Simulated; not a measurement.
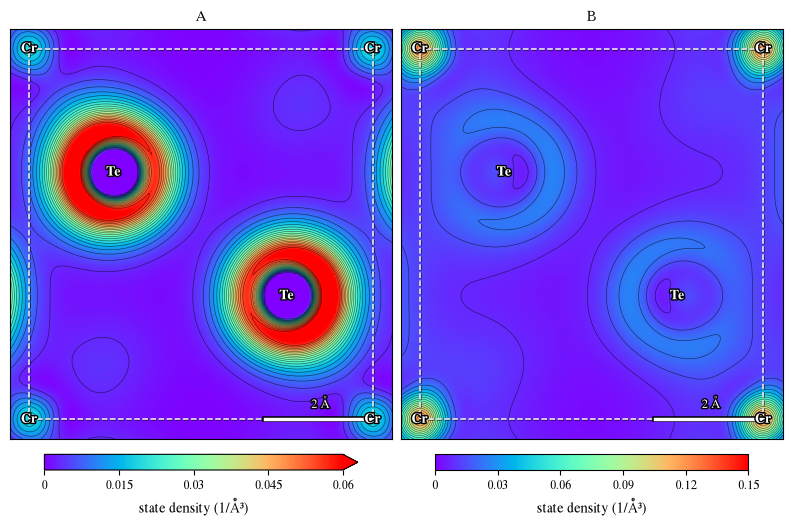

CrTe2: densities of the states in two energy windows, on the (110) plane of the conventional cell.

Space group P-3m1; spin-polarised. Net moment 2.5 μB in the 3-atom cell of the calculation; other magnetic orders weren't tried. Spin-orbit coupling, left out here, splits and shifts the levels of such heavy elements, by tenths of an eV up to several eV. r2SCAN tends to overestimate the moments of metals. The cell comes from a database of computed structures, not from a measurement.

Theory: DFT r2SCAN, scalar-relativistic, plane waves, PAW.

In a PAW calculation such maps are meaningful between the atoms, not at the nuclei.

Q: The windows, about the Fermi level, are −12.8 to −10.1 eV and −5.0 to −3.3 eV. Which panel shows which?

A: Panel A: −12.8 to −10.1 eV, a separate group of bands, mainly Te 5s (85 %).
Panel B: −5.0 to −3.3 eV, the lower third of the occupied valence band, mainly Te 5p (80 %) and Cr 3d (15 %).
The characters are Löwdin shares on a minimal set of atomic orbitals.

The run took 31 s on 2 threads of Arm Neoverse N1, with other jobs on the host, peak memory 0.73 GiB.
